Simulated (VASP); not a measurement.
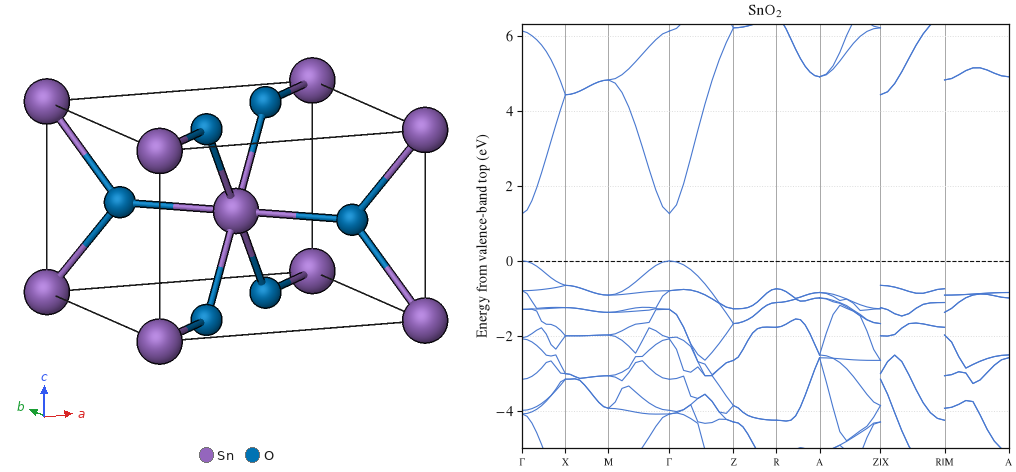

Band structure, beside the structure. Energies are counted from the top of the valence band.

Structure: rutile-type SnO₂, space group P4_2/mnm, 6 atoms in the cell; a = 4.738 Å, c = 3.187 Å (tetragonal axes).

Level of theory: PBE, VASP PAW PBE potentials, release 64 (Sn, O), no spin polarisation, no spin-orbit coupling, 6×6×8 k mesh, 500 eV cutoff, Fermi-Dirac smearing of 0.05 eV; code VASP.

**What does the band structure say about the gap?**

The material is gapped. The gap along this path is 1.26 eV and direct: both edges lie at Γ.

**How many bands meet at the valence-band top?**

The top valence level at Γ is a single band, not degenerate (spin aside).

LDA, GGA and most meta-GGA functionals understate gaps. The cell is at 12 GPa in this functional.

The PBE band structure behind this (6 atoms in its input) took 73 s of wall time on one MPI rank of Intel Xeon Platinum 8488C (Sapphire Rapids). Command: `mpirun -np 1 vasp_std > vasp.out`. The host was shared with other jobs.
